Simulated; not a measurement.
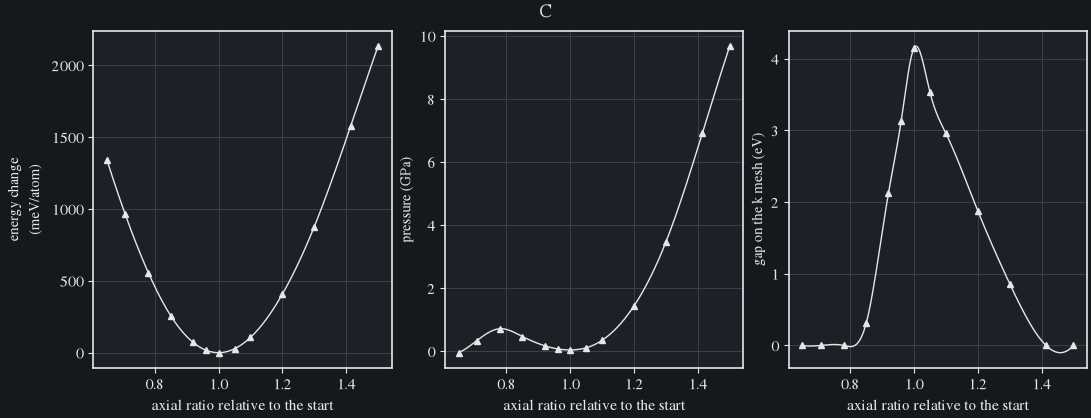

Plotted: energy change, pressure and gap on the k mesh against relative axial ratio for C, space group Fd-3m (No. 227).

Cell as given: a = 2.525 Å, b = 2.525 Å, c = 2.525 Å, α = 60.00°, β = 60.00°, γ = 60.00°; 2 atoms.

Computed with an electronic-structure code: deformation of a crystal at fixed volume, lengths along the axis scaled against those across it, fractional coordinates fixed, by plane-wave density functional theory with PAW datasets, free energies less that of the undisturbed cell, pressure positive in compression; scalar-relativistic. Level: PBE, no spin polarisation.

wave cutoff 420 eV; k mesh 12×12×12; occupations Gaussian; smearing width 0.05 eV; k shift (0, 0, 0) (mesh steps); start relaxed; path tetragonal; axis direction (0, 0, 1) (Cartesian unit vector).

Give the values behind the plot as a table.

```json
{"axial ratio relative to the start": "0.650", "energy change (meV/atom)": "1341", "pressure (GPa)": "-0.044", "gap on the k mesh (eV)": "0.000"}
{"axial ratio relative to the start": "0.707", "energy change (meV/atom)": "965", "pressure (GPa)": "0.338", "gap on the k mesh (eV)": "0.000"}
{"axial ratio relative to the start": "0.780", "energy change (meV/atom)": "556", "pressure (GPa)": "0.716", "gap on the k mesh (eV)": "0.000"}
{"axial ratio relative to the start": "0.850", "energy change (meV/atom)": "257", "pressure (GPa)": "0.468", "gap on the k mesh (eV)": "0.307"}
{"axial ratio relative to the start": "0.920", "energy change (meV/atom)": "72", "pressure (GPa)": "0.175", "gap on the k mesh (eV)": "2.125"}
{"axial ratio relative to the start": "0.960", "energy change (meV/atom)": "18", "pressure (GPa)": "0.075", "gap on the k mesh (eV)": "3.136"}
{"axial ratio relative to the start": "1.000", "energy change (meV/atom)": "0", "pressure (GPa)": "0.043", "gap on the k mesh (eV)": "4.151"}
{"axial ratio relative to the start": "1.050", "energy change (meV/atom)": "27", "pressure (GPa)": "0.110", "gap on the k mesh (eV)": "3.536"}
{"axial ratio relative to the start": "1.100", "energy change (meV/atom)": "106", "pressure (GPa)": "0.351", "gap on the k mesh (eV)": "2.961"}
{"axial ratio relative to the start": "1.200", "energy change (meV/atom)": "407", "pressure (GPa)": "1.441", "gap on the k mesh (eV)": "1.880"}
{"axial ratio relative to the start": "1.300", "energy change (meV/atom)": "877", "pressure (GPa)": "3.469", "gap on the k mesh (eV)": "0.864"}
{"axial ratio relative to the start": "1.414", "energy change (meV/atom)": "1576", "pressure (GPa)": "6.912", "gap on the k mesh (eV)": "0.000"}
{"axial ratio relative to the start": "1.500", "energy change (meV/atom)": "2134", "pressure (GPa)": "9.678", "gap on the k mesh (eV)": "0.000"}
```

Limits of the calculation: gap closes along the scan on a mesh chosen for the insulator.

Time and hardware: 13 of the runs behind this (PBE single point; inputs of 2 atoms) needed 0.51 to 1.4 s of wall time each (median 0.96 s), on one thread of Arm Neoverse V2. Launch command: `dft run input.yaml --threads 1 --pin off --max-ram 2560MiB --backend cpu --events-out ev --progress --plain --runs-dir out`. The hosts were shared, so the times are rough. The program was a development build.
